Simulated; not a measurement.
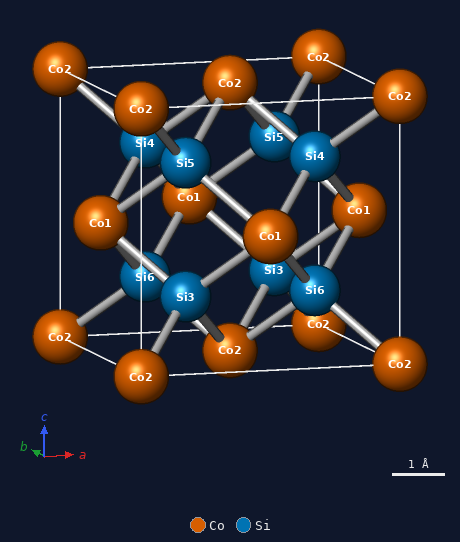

Fig. 1: The input geometry (ball-and-stick view of the cell 2 times as large as that of the calculation, set on its symmetry axes, seen slightly off an axis; atoms are numbered from 1 in the order of the input). An atom can appear more than once, as a periodic image. Near neighbours in the periodic cell (some may lie outside the picture): Co has 8 Si at 2.30 Å; Si has 4 Co at 2.30 Å.

# Geometry relaxation of CoSi₂

- system: CoSi₂ (Fm-3m, 6 atoms in the cell)
- method: DFT PBEsol, scalar-relativistic, plane waves, PAW, no spin polarisation

The structure derives from an entry of the Crystallography Open Database. It belongs to a series of runs on one base structure; here: 0 of 4 Si sites taken by Ge, cell and atoms relaxed. Figures and captions count atoms from 1; the log counts them from 0 in places.

## Output
```
Engine: dft, aarch64-unknown-linux-gnu
Pseudopotentials: kind: paw
Pseudopotential: Co, paw, valence charge 17, recommended cutoff 420 eV (normal), Co.paw
Pseudopotential: Si, paw, valence charge 4, recommended cutoff 420 eV (normal), Si.paw
Functional definition: PBEsol
  exchange = pbesol_x
  correlation = pbesol_c
Crystal: 6 atoms, lattice volume = 74.967 Å³
Basis set: ecut = 420 eV, 1465 PW (Γ), exchange–correlation on 54×54×72 points (8 copies of the dense FFT grid, shifted against one another)
Bands: 31, of which v1, the nominal top of the filled ones, is band 25 counted from 1 (24 counted from 0)
Symmetry: 32 space group operations
Space group: Fm-3m (ITA 225), of the structure as read, at distance tolerance 4.2e-5 Å
k-points: 105 of 800
Non-local potential: Co, projectors of the file, l = 0: 3, l = 1: 2, l = 2: 3, l = 3: 1
Non-local potential: Si, projectors of the file, l = 0: 2, l = 1: 2, l = 2: 2
PAW form: soft (Blöchl's): semilocal exchange-correlation on the pseudo side does not see the compensation charge
PAW frozen core: Co, regenerated for the run's functional, and the local potential with it (the file was generated under x = pbe(κ = 0.804, μ = 0.2195149727645171), c = pbe(β = 0.06672455060314922))
PAW frozen core: Si, regenerated for the run's functional, and the local potential with it (the file was generated under x = pbe(κ = 0.804, μ = 0.2195149727645171), c = pbe(β = 0.06672455060314922))
PAW one-centre angular grid: Co, 590 points (default); XC on 64 Gauss nodes
PAW one-centre angular grid: Si, 110 points (default); XC on 64 Gauss nodes
Initial density: superposition of atomic densities (neutral atoms: chi_scale 0, normalization atom), corrected by the library's trained network
Initial wavefunctions: pseudopotential atomic-orbital guess
Functional: x = pbesol(κ = 0.804, μ = 0.12345679012345678), c = pbesol(β = 0.046)
SCF iter   1: F=—  HF=-12675.467173 eV  |F-HF|=—  |Δ(HF+E_count)|=         —  Δρ=1.83e-2  dr2=1.74e-1  ethr=1.77e-3  ⟨swp⟩=6.0  Hψ=14306  notcnv=0  defer=7
preconditioner: auto → Kerker (q_TF=auto, 2.550 Å⁻¹)  [metal: Δε(μ)=0.029 eV  Ē_g=7.210 eV  σ=0.100 eV  W_gap=0.16  n_scr=20 (ndim 8)  ℏωp=25.0 eV  f_vac=0.003  D(μ)=1.79/eV (n_scr^D=14)]
SCF iter   2: F=—  HF=-12675.451030 eV  |F-HF|=—  |Δ(HF+E_count)|=   1.61e-2  Δρ=5.31e-3  dr2=2.09e-2  ethr=3.48e-4  ⟨swp⟩=2.0  Hψ=4552  notcnv=0  defer=119
SCF iter   3: F=—  HF=-12675.449503 eV  |F-HF|=—  |Δ(HF+E_count)|=   1.53e-3  Δρ=1.18e-3  dr2=1.86e-3  ethr=4.18e-5  ⟨swp⟩=1.3  Hψ=3272  notcnv=0  defer=119
SCF iter   4: F=—  HF=-12675.449602 eV  |F-HF|=—  |Δ(HF+E_count)|=   9.89e-5  Δρ=4.40e-4  dr2=2.15e-4  ethr=3.73e-6  ⟨swp⟩=2.1  Hψ=4451  notcnv=0  defer=119
SCF iter   5: F=—  HF=-12675.449620 eV  |F-HF|=—  |Δ(HF+E_count)|=   1.85e-5  Δρ=9.55e-5  dr2=8.19e-6  ethr=4.30e-7  ⟨swp⟩=2.4  Hψ=4576  notcnv=0  defer=119
SCF iter   6: F=—  HF=-12675.449634 eV  |F-HF|=—  |Δ(HF+E_count)|=   1.32e-5  Δρ=1.62e-4  dr2=1.09e-5  ethr=1.64e-8  ⟨swp⟩=2.0  Hψ=5750  notcnv=0  defer=119
SCF iter   7: F=-12675.449632 eV  HF=-12675.449633 eV  |F-HF|=6.44e-8  |Δ(HF+E_count)|=   1.13e-6  Δρ=9.99e-6  dr2=5.12e-8  ethr=2.00e-10  ⟨swp⟩=8.8  Hψ=16515  notcnv=0
SCF 1 converged in 7 iterations: F = -12675.449632 eV  dr2 = 5.12e-8
  greatest PAW one-centre occupation: 1.000 electrons in one spin orbital (limit 2), on the Co atom at site 1 (counted from 0), in its partial waves of l = 1
relax step   1: F+E_penalty+E_count = -12675.44963248 eV  Δ(F+E_penalty+E_count) = +0.000e0 eV  max|allowed force component| = 2.544e-17 eV/Å  Δτ_max = 0.0000 Å  P = -0.036 GPa  Ω = 74.967 Å³  (7 SCF iters, dr2 threshold 1.00e-7 eV, accepted)
Crystal: 6 atoms, lattice volume = 74.959 Å³
Initial density: handed on by an earlier stage of this run
Initial wavefunctions: those handed on with the density
iter 1 solved again at ethr=2.93e-9 eV; its pass at ethr=3.10e-3 eV (dr2=1.46e-6 eV) is discarded
SCF iter   1: F=—  HF=-12675.449711 eV  |F-HF|=—  |Δ(HF+E_count)|=         —  Δρ=8.13e-5  dr2=1.74e-6  ethr=2.93e-9  ⟨swp⟩=3.0  Hψ=16928  notcnv=0
preconditioner: auto → Kerker (q_TF=auto, 2.550 Å⁻¹)  [metal: Δε(μ)=0.031 eV  Ē_g=7.224 eV  σ=0.100 eV  W_gap=0.17  n_scr=20 (ndim 8)  ℏωp=25.0 eV  f_vac=0.000  D(μ)=1.73/eV (n_scr^D=6)]
SCF iter   2: F=—  HF=-12675.449717 eV  |F-HF|=—  |Δ(HF+E_count)|=   6.10e-6  Δρ=4.49e-5  dr2=6.93e-7  ethr=2.93e-9  ⟨swp⟩=1.0  Hψ=3324  notcnv=0
iter 3 did not close the SCF: its close was put off for the readings that it lacked (scf_convergence_deferred on its scf_iter line)
SCF iter   3: F=-12675.449717 eV  HF=-12675.449717 eV  |F-HF|=3.79e-9  |Δ(HF+E_count)|=   5.12e-8  Δρ=8.21e-6  dr2=3.25e-8  ethr=1.39e-9  ⟨swp⟩=1.1  Hψ=3267  notcnv=0
iter 4 did not close the SCF: its close was put off for the readings that it lacked (scf_convergence_deferred on its scf_iter line)
SCF iter   4: F=-12675.449717 eV  HF=-12675.449717 eV  |F-HF|=2.02e-9  |Δ(HF+E_count)|=   1.11e-9  Δρ=2.39e-6  dr2=3.40e-9  ethr=6.49e-11  ⟨swp⟩=2.2  Hψ=4837  notcnv=0
iter 5 did not close the SCF: its close was put off for the readings that it lacked (scf_convergence_deferred on its scf_iter line)
SCF iter   5: F=-12675.449717 eV  HF=-12675.449717 eV  |F-HF|=6.78e-10  |Δ(HF+E_count)|=  4.73e-11  Δρ=1.18e-6  dr2=7.50e-10  ethr=6.80e-12  ⟨swp⟩=2.4  Hψ=4939  notcnv=0
SCF iter   6: F=-12675.449717 eV  HF=-12675.449717 eV  |F-HF|=1.27e-11  |Δ(HF+E_count)|=  5.82e-11  Δρ=1.51e-7  dr2=1.71e-11  ethr=1.50e-12  ⟨swp⟩=1.2  Hψ=7712  notcnv=0
SCF 2 converged in 6 iterations: F = -12675.449717 eV  dr2 = 1.71e-11
relax step   2: F+E_penalty+E_count = -12675.44971740 eV  Δ(F+E_penalty+E_count) = -8.492e-5 eV  max|allowed force component| = 7.864e-17 eV/Å  Δτ_max = 0.0000 Å  P = -0.015 GPa  Ω = 74.959 Å³  energy of the carried Pulay correction = +3.981e-6 eV  (6 SCF iters, dr2 threshold 6.69e-8 eV, accepted)
Initial wavefunctions: pseudopotential atomic-orbital guess (no wavefunctions were taken with the density)
iter 1 solved again at ethr=1.36e-6 eV; its pass at ethr=3.10e-3 eV (dr2=6.82e-4 eV) is discarded
SCF iter   1: F=—  HF=-12675.449709 eV  |F-HF|=—  |Δ(HF+E_count)|=         —  Δρ=3.04e-6  dr2=1.64e-9  ethr=1.36e-6  ⟨swp⟩=3.0  Hψ=21853  notcnv=0
eigensolver tolerance schedule: the retry pair's looser diagonalisation over-reported the residual by 416960.95 of it (diagonalisation noise at an unbounded share of the residual, at the tolerance the schedule requests for it); recorded, not acted on — ethr = c·dr2/N_el stays at c = 1.0e-1
preconditioner: auto → Kerker (q_TF=auto, 2.550 Å⁻¹)  [metal: Δε(μ)=0.031 eV  Ē_g=7.225 eV  σ=0.100 eV  W_gap=0.17  n_scr=20 (ndim 8)  ℏωp=25.0 eV  f_vac=0.000  D(μ)=1.73/eV (n_scr^D=6)]
SCF iter   2: F=—  HF=-12675.449716 eV  |F-HF|=—  |Δ(HF+E_count)|=   6.21e-6  Δρ=1.39e-6  dr2=3.50e-10  ethr=3.27e-12  ⟨swp⟩=3.9  Hψ=8640  notcnv=0
iter 3 did not close the SCF: its close was put off for the readings that it lacked (scf_convergence_deferred on its scf_iter line)
SCF iter   3: F=-12675.449716 eV  HF=-12675.449716 eV  |F-HF|=2.91e-11  |Δ(HF+E_count)|=  2.18e-11  Δρ=6.49e-7  dr2=9.53e-11  ethr=1.00e-12  ⟨swp⟩=1.0  Hψ=3255  notcnv=0
iter 4 did not close the SCF: its close was put off for the readings that it lacked (scf_convergence_deferred on its scf_iter line)
SCF iter   4: F=-12675.449716 eV  HF=-12675.449716 eV  |F-HF|=3.64e-12  |Δ(HF+E_count)|=  7.28e-12  Δρ=9.44e-8  dr2=5.04e-12  ethr=1.00e-12  ⟨swp⟩=1.0  Hψ=3255  notcnv=0
iter 5 did not close the SCF: its close was put off for the readings that it lacked (scf_convergence_deferred on its scf_iter line)
SCF iter   5: F=-12675.449716 eV  HF=-12675.449716 eV  |F-HF|=7.28e-12  |Δ(HF+E_count)|=    0.00e0  Δρ=5.64e-8  dr2=1.65e-12  ethr=1.00e-12  ⟨swp⟩=1.0  Hψ=3255  notcnv=0
iter 6 did not close the SCF: its close was put off for the readings that it lacked (scf_convergence_deferred on its scf_iter line)
SCF iter   6: F=-12675.449716 eV  HF=-12675.449716 eV  |F-HF|=5.46e-12  |Δ(HF+E_count)|=  3.64e-12  Δρ=2.65e-8  dr2=2.86e-13  ethr=1.00e-12  ⟨swp⟩=1.0  Hψ=3255  notcnv=0
SCF iter   7: F=-12675.449716 eV  HF=-12675.449716 eV  |F-HF|=1.82e-12  |Δ(HF+E_count)|=  1.82e-12  Δρ=1.25e-8  dr2=7.18e-14  ethr=1.00e-12  ⟨swp⟩=1.1  Hψ=7054  notcnv=0
SCF 3 converged in 7 iterations: F = -12675.449716 eV  dr2 = 7.18e-14
relax step   3: F+E_penalty+E_count = -12675.44971553 eV  Δ(F+E_penalty+E_count) = +1.872e-6 eV  max|allowed force component| = 5.089e-17 eV/Å  Δτ_max = 0.0000 Å  P = -0.015 GPa  Ω = 74.959 Å³  stress off target by 1.06e-1 GPa  SCF on the basis re-selected at this cell (its energy is not comparable with the rows above)  (7 SCF iters)
```

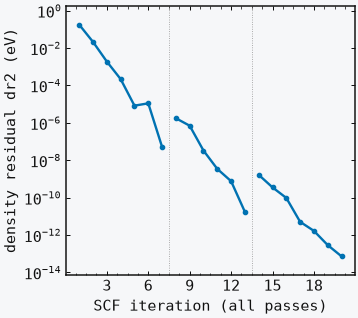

Fig. 2: Convergence of the self-consistent field: density residual dr2 against the SCF iteration. The dotted lines part the SCF passes of the relaxation: geometry steps, rejected trials and re-solves on a re-selected basis. The passes take 7, 6 and 7 iterations.

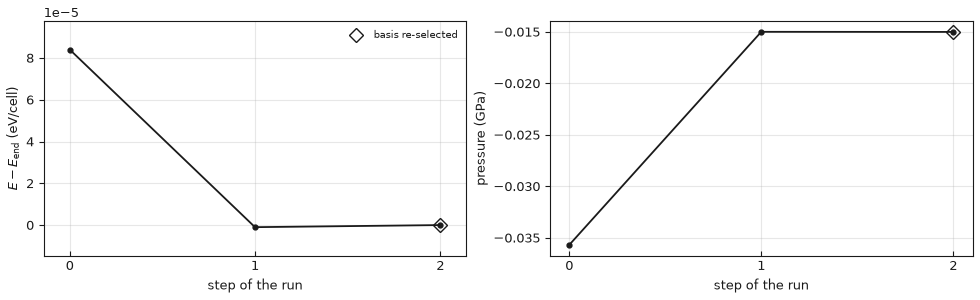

Fig. 3: Progress of the relaxation, step by step (the first geometry is step 0 here and step 1 in the log). No atom moves by more than 0.005 Å relative to the cell. The space group stays Fm-3m (No. 225). Over 1 geometry step the energy falls by 0.1 meV per cell of the calculation. All forces vanish by symmetry, so only the cell relaxes. Pressure: −0.04 GPa at the start and −0.02 GPa at the end. A last SCF at the same geometry on a re-selected plane-wave basis shifts the energy by +0.0 meV per cell of the calculation.

```
basis re-selected at this cell: Δ(F+E_penalty+E_count) = +1.872e-6 eV, ΔP = -0.000 GPa vs the last step (what re-selecting the basis moved, of the pressure what is left beyond the Pulay correction that the steps carried, after the strain that the cell walked since its last selection, with what the two solves' SCF thresholds leave and, on support functions, any second-order correction that the steps lacked; it is no measure of the basis error at this ecutwfc). This SCF's stress stands 1.06e-1 GPa from its target on what of the cell is left free (relax.cell.stress_tol is 1.50e-1 GPa) and its largest allowed force component is 5.09e-17 eV/Å (relax.f_tol is 1.50e-2 eV/Å): within both
SCF converged after 7 iterations
Free energy (F): -12675.449716 eV
Harris-Foulkes:  -12675.449716 eV  (|F-HF|=1.82e-12)
Internal energy: -12675.441052 eV  (E = F + TS)
E sigma→0 (E₀):  -12675.445384 eV
Entropy (-TS):   -0.008663 eV (-1.444 meV/atom)
Fermi energy:    13.170421 eV
--- Per-component energies (eV) ---
  E_band       = -553.812461
  E_kinetic    = 1099.486243
  E_local      = -8139.077962  (includes V_loc(G=0)·N_el)
  E_nonlocal   = 1007.565258
  E_hartree    = 3540.668375
  E_xc         = -545.720424
  E_vxc        = -611.854408  (∫ρ·V_xc dr)
  E_paw        = -4963.763405  (= ΣΔE_a)
  E_vpaw       = -991.268479  (= ΣTr[D̂ρ^β])
  E_aug_tail   = 0.000154  (compensation charges beyond the density's cutoff)
  E_ewald      = -4675.102372
  E_core_change = 0.503081  (= ΣΔE_core)
  E_smearing   = -0.008663  (= −TS)
  E_closure    = 0.000000  (closes the sum)
  Σ components = -12675.449716   (vs F -12675.449716, Δ=0.00e0)
--- Forces (eV/Å), atoms counted from 1 ---
  atom   1  Co    -0.00000000    -0.00000000     0.00000000
  atom   2  Co     0.00000000    -0.00000000     0.00000000
  atom   3  Si    -0.00000000    -0.00000000     0.00000000
  atom   4  Si    -0.00000000    -0.00000000     0.00000000
  atom   5  Si    -0.00000000    -0.00000000    -0.00000000
  atom   6  Si    -0.00000000    -0.00000000     0.00000000
  max |Σ_I F_I| component: 5.55e-17 eV/Å
--- Stress (GPa, compression-positive) ---
       -0.075600       0.000000       0.000000
       -0.000000      -0.075600       0.000000
        0.000000       0.000000       0.106171
  P = ⅓ Tr σ = -0.0150 GPa (-0.150 kbar)
--- Band table (eV; the first three rows and the last of 105) ---
  k-point 0: bands = ["-81.3077", "-81.3077", "-44.7708", "-44.7708", "-44.7698", "-44.7698", "-44.7666", "-44.7638", "-0.1422", "4.0429", "5.8076", "6.6849", "8.9797", "8.9797", "8.9820", "9.4551", "9.4551", "11.1435", "11.1435", "11.1736", "11.1948", "11.1948", "11.7994", "14.2004", "14.8900", "16.0850", "16.5884", "16.5978", "16.5978", "16.7241", "16.7241"]
  k-point 1: bands = ["-81.3077", "-81.3077", "-44.7708", "-44.7708", "-44.7698", "-44.7698", "-44.7665", "-44.7639", "-0.0615", "3.5080", "6.4374", "6.7464", "8.8446", "8.9837", "8.9837", "9.4050", "9.4050", "11.1183", "11.2163", "11.2630", "11.2793", "11.2793", "11.7748", "14.2851", "14.8819", "15.5374", "15.5374", "16.0952", "16.3070", "16.9158", "17.9006"]
  k-point 2: bands = ["-81.3077", "-81.3077", "-44.7706", "-44.7706", "-44.7699", "-44.7699", "-44.7662", "-44.7642", "0.1798", "2.6395", "6.9279", "7.5680", "8.4940", "8.9987", "8.9987", "9.2939", "9.2939", "10.8778", "11.2783", "11.5447", "11.6459", "11.6459", "11.7054", "14.4633", "14.5299", "14.5299", "14.8566", "15.3970", "16.1334", "17.2266", "17.4684"]
  k-point 104: bands = ["-81.3077", "-81.3077", "-44.7717", "-44.7717", "-44.7717", "-44.7717", "-44.7648", "-44.7648", "5.0003", "5.0003", "5.0003", "5.0003", "6.9580", "6.9580", "7.0625", "7.0625", "10.8007", "10.8007", "10.8007", "10.8007", "11.1464", "11.1464", "11.6765", "11.6765", "12.4826", "12.4826", "16.9373", "16.9373", "16.9373", "16.9373", "18.9621"]
--- Relaxed structure (2 steps of the walk, 2 accepted, 1 SCFs on fresh bases) ---
  F+E_penalty+E_count = -12675.44971553 eV   max|allowed force component| = 5.089e-17 eV/Å   (the final SCF, on the basis selected at the relaxed cell)
  cell:  # Å, volume = 74.9587 Å³
    - [2.6552154198276474, 2.6552154198276474, 0.0]
    - [-2.6552154198276474, 2.6552154198276474, 0.0]
    - [0.0, 0.0, 5.316093608361412]
  atoms:
    - { symbol: Co, position: [0.5, 0.5, 0.5] }
    - { symbol: Co, position: [0.0, 0.0, 0.0] }
    - { symbol: Si, position: [0.5, 0.0, 0.25] }
    - { symbol: Si, position: [0.0, 0.5, 0.75] }
    - { symbol: Si, position: [0.5, 0.0, 0.75] }
    - { symbol: Si, position: [0.0, 0.5, 0.25] }
```

## Trajectory as extended XYZ (Å, eV, eV/Å), 3 frames, from step=1 to step=3
```
6
Lattice="2.6563 2.6563 0.0000 -2.6563 2.6563 0.0000 0.0000 0.0000 5.3125" Properties=species:S:1:pos:R:3:forces:R:3 step=1 energy=-12675.44963 pressure_GPa=-0.04
Co    0.0000    2.6563    2.6563    0.0000   0.0000   0.0000
Co    0.0000    0.0000    0.0000    0.0000   0.0000   0.0000
Si    1.3281    1.3281    1.3281    0.0000   0.0000   0.0000
Si   -1.3281    1.3281    3.9844    0.0000   0.0000   0.0000
Si    1.3281    1.3281    3.9844    0.0000   0.0000   0.0000
Si   -1.3281    1.3281    1.3281    0.0000   0.0000   0.0000
6
Lattice="2.6552 2.6552 0.0000 -2.6552 2.6552 0.0000 0.0000 0.0000 5.3161" Properties=species:S:1:pos:R:3:forces:R:3 step=2 energy=-12675.44972 pressure_GPa=-0.01
Co    0.0000    2.6552    2.6580    0.0000   0.0000   0.0000
Co    0.0000    0.0000    0.0000    0.0000   0.0000   0.0000
Si    1.3276    1.3276    1.3290    0.0000   0.0000   0.0000
Si   -1.3276    1.3276    3.9871    0.0000   0.0000   0.0000
Si    1.3276    1.3276    3.9871    0.0000   0.0000   0.0000
Si   -1.3276    1.3276    1.3290    0.0000   0.0000   0.0000
6
Lattice="2.6552 2.6552 0.0000 -2.6552 2.6552 0.0000 0.0000 0.0000 5.3161" Properties=species:S:1:pos:R:3:forces:R:3 step=3 energy=-12675.44972 pressure_GPa=-0.02
Co    0.0000    2.6552    2.6580    0.0000   0.0000   0.0000
Co    0.0000    0.0000    0.0000    0.0000   0.0000   0.0000
Si    1.3276    1.3276    1.3290    0.0000   0.0000   0.0000
Si   -1.3276    1.3276    3.9871    0.0000   0.0000   0.0000
Si    1.3276    1.3276    3.9871    0.0000   0.0000   0.0000
Si   -1.3276    1.3276    1.3290    0.0000   0.0000   0.0000
```

The run was set up as follows.

## The input
```yaml
crystal:
  lattice:
    - [2.6562539612, 2.6562539612, 0.0]
    - [-2.6562539612, 2.6562539612, 0.0]
    - [0.0, 0.0, 5.3125079224]
  atoms:
    - { symbol: Co, position: [0.5, 0.5, 0.5] }
    - { symbol: Co, position: [0.0, 0.0, 0.0] }
    - { symbol: Si, position: [0.5, 0.0, 0.25] }
    - { symbol: Si, position: [0.0, 0.5, 0.75] }
    - { symbol: Si, position: [0.5, 0.0, 0.75] }
    - { symbol: Si, position: [0.0, 0.5, 0.25] }
basis:
  ecutwfc: 420
kpoints:
  mp_grid: { grid: [10, 10, 8] }
hamiltonian:
  xc: pbesol
scf:
  occupations: { method: gaussian, width: 0.1 }
output:
  forces: true
  stress: true
  eigenvalues: true
relax:
  adjacent_minimum: "off"
  f_tol: 0.015
  max_steps: 60
  cell: { stress_tol: 0.15 }
```

Command:
```bash
dft run input.yaml --threads 1 --pin off --max-ram 2560MiB --backend cpu --events-out ev --progress --plain --runs-dir out
```

## Results in brief

- outcome: converged
- space group (tolerance 0.01 Å): Fm-3m (225)
- electrons treated: 50
- free energy: −12675.4497 eV
- Fermi energy: 13.170 eV
- gap on the k-point mesh: none (metallic)
- pressure: −0.02 GPa
- final volume: 74.96 Å³
- largest force (length of the vector) at the end: under 0.001 eV/Å
- final cell: a = 3.755 Å, b = 3.755 Å, c = 5.316 Å, α = 90.00°, β = 90.00°, γ = 90.00°
- hardware: 1 thread of Arm Neoverse N1, 24 GiB of memory available, shared host
- wall time: 74 s
- peak memory: 0.47 GiB

## Notes

The run has no spin polarisation, so a magnetic state may lie lower.
